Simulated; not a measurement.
```
CELL_PARAMETERS angstrom
1.33528 -2.36810 0.00000
0.00000 0.00000 8.93885
-2.76639 -0.05533 0.00000
ATOMIC_POSITIONS crystal
Re 0.66667 0.75000 0.33333
Re 0.00000 0.50000 0.00000
Re 0.33333 0.25000 0.66667
Re 0.00000 0.00000 0.00000
```

Space group P2₁/m; a cell that goes back to a database of computed crystals (as listed there, or changed since), not necessarily the ambient phase; computed pressure about −6 GPa in this cell.

Theory: Kohn-Sham DFT of a periodic cell, PBEsol, built-in PAW.

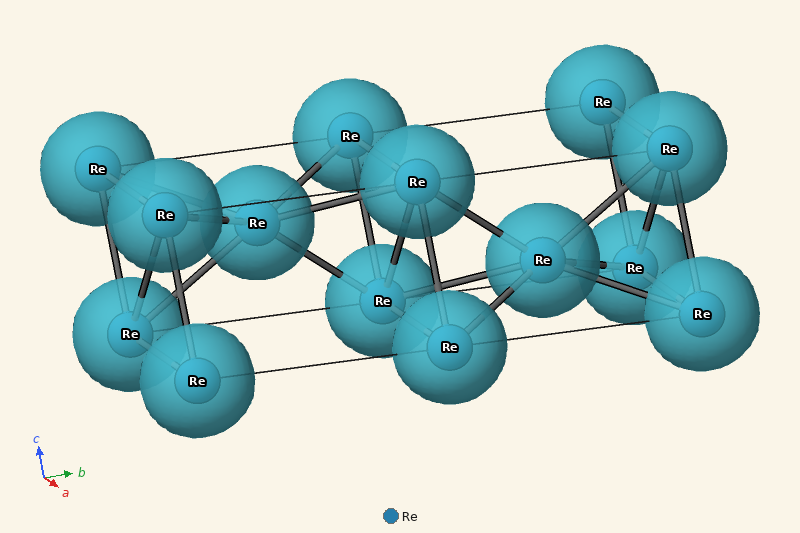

Re. Isosurface of the valence electron density at 1 e/Å³ (cyan), seen at an oblique angle. Sticks mark near contacts.

In a PAW calculation such maps are meaningful between the atoms, not at the nuclei.

Which contacts does the surface bridge?

At this value the density breaks into separate islands; it holds about 65 % of the electrons treated as valence (semicore included). It bridges none of the near contacts. It is pinched off along the sampled Re–Re (2.72 Å), Re–Re (2.76 Å) and Re–Re (2.81 Å) contacts. On the grid the lowest density along these lines, outside the cores, is 0.45 e/Å³ (Re–Re, 2.72 Å), 0.42 e/Å³ (Re–Re, 2.76 Å) and 0.39 e/Å³ (Re–Re, 2.81 Å).

Cost: the PBEsol band structure behind this (4 atoms in its input) took 9.8 s of wall time on 2 threads of Arm Neoverse V1, with a peak memory of 0.48 GiB. The command was `dft run input.yaml --threads 2 --pin off --max-ram 5632MiB --backend cpu --events-out ev --progress --plain --runs-dir out`. The host was shared with other jobs. The program was a development build.
